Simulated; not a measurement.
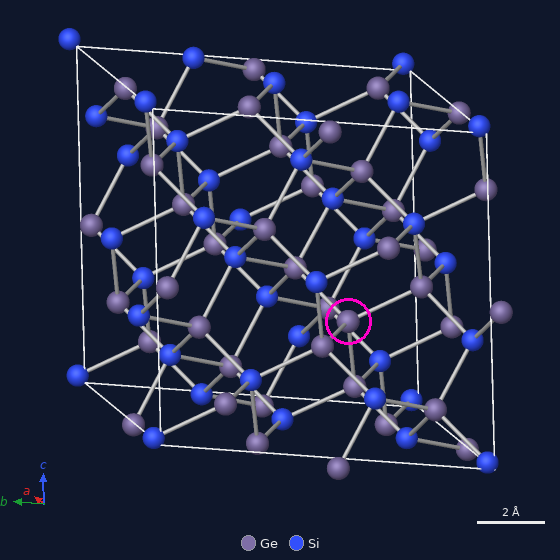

The image is a ball-and-stick drawing of a crystal, viewed from a general direction. The supercell is drawn as a box. The host is SiGe, in a cell of 48 sites, and the cell carries a charge of +1. A ring marks the defect's site.

Q: Name the defect and give its surroundings.

A: Germanium on a silicon site (an antisite). It is bonded to four Ge in a tetrahedral arrangement at about 2.5 Å.

Computational set-up: unnamed code, DFT PBE, scalar-relativistic, plane waves, PAW, a cutoff energy of 420 eV, a 2×2×2 sampling of the Brillouin zone, Gaussian smearing of 0.02 eV, collinear spins.

Q: Is there a net moment in the defective cell?

A: No net moment in this solution.

The atoms were relaxed in the host's cell with the program, DFT PBE, scalar-relativistic, plane waves, PAW.

A run of the PBE relaxation behind this (48 atoms in its input) took 7.3 min (wall time) on 4 threads of Arm Neoverse N1, with a peak memory of 4.7 GiB. The machine was shared, and the program was a development build.
